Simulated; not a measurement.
Start from this file.

```
CELL_PARAMETERS angstrom
3.32068 0.00000 0.00000
-1.66034 2.87579 0.00000
0.00000 0.00000 38.77010
ATOMIC_POSITIONS crystal
W 0.66667 0.33333 0.40171
W 0.66667 0.33333 0.79464
W 0.33333 0.66667 0.20536
W 0.33333 0.66667 0.59829
Se 0.33333 0.66667 0.44500
Se 0.33333 0.66667 0.83792
Se 0.66667 0.33333 0.24865
Se 0.66667 0.33333 0.64158
Se 0.33333 0.66667 0.35842
Se 0.33333 0.66667 0.75135
Se 0.66667 0.33333 0.16208
Se 0.66667 0.33333 0.55500
```

Characterise the structure given above.

Composition: WSe2. Cell content 4 W, 8 Se; Z = 4. W is linked to six Se in a trigonal prismatic arrangement at 2.55 Å. Each Se atom is coordinated by three W in a trigonal pyramidal arrangement at 2.55 Å. Some metal-metal contacts may not be counted. The contacts within bonding distance build WSe2 layers parallel to (001).

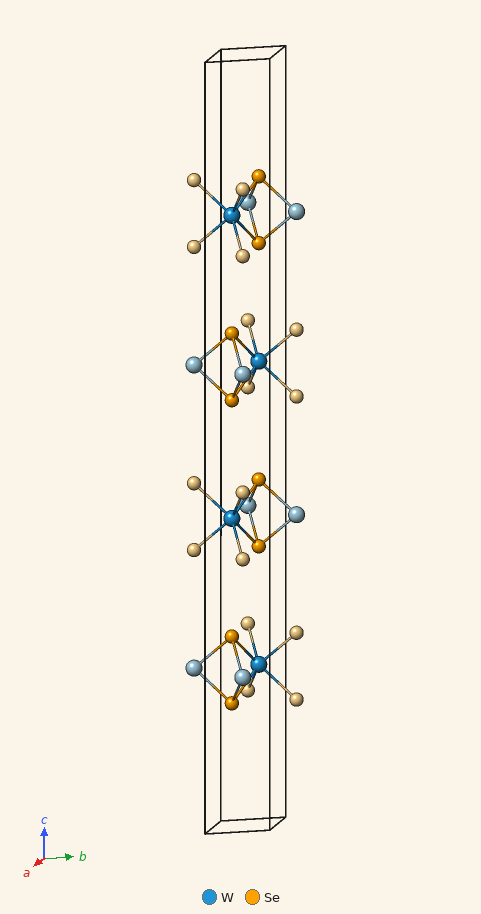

Ball-and-stick representation of a periodic structure, projected slightly off an axis. The simulation cell is drawn as a box. Bonds that leave the box are completed with the atoms at their other ends, in fainter colours.

The cell started as a structure listed in the Materials Project. The picture shows the end point of a geometry optimisation with the program, DFT PBE, scalar-relativistic, plane waves, PAW.

Cost: a run of the PBE cell relaxation behind this (12 atoms in its input) needed 13 min on 2 threads of Intel Xeon at 2.5 GHz (Skylake/Cascade Lake), with a peak memory of 1.2 GiB. Command: `dft run input.yaml --threads 2 --pin off --max-ram 5120MiB --backend cpu --events-out ev --progress --plain --runs-dir out`. The host was shared, and the program was a development build.
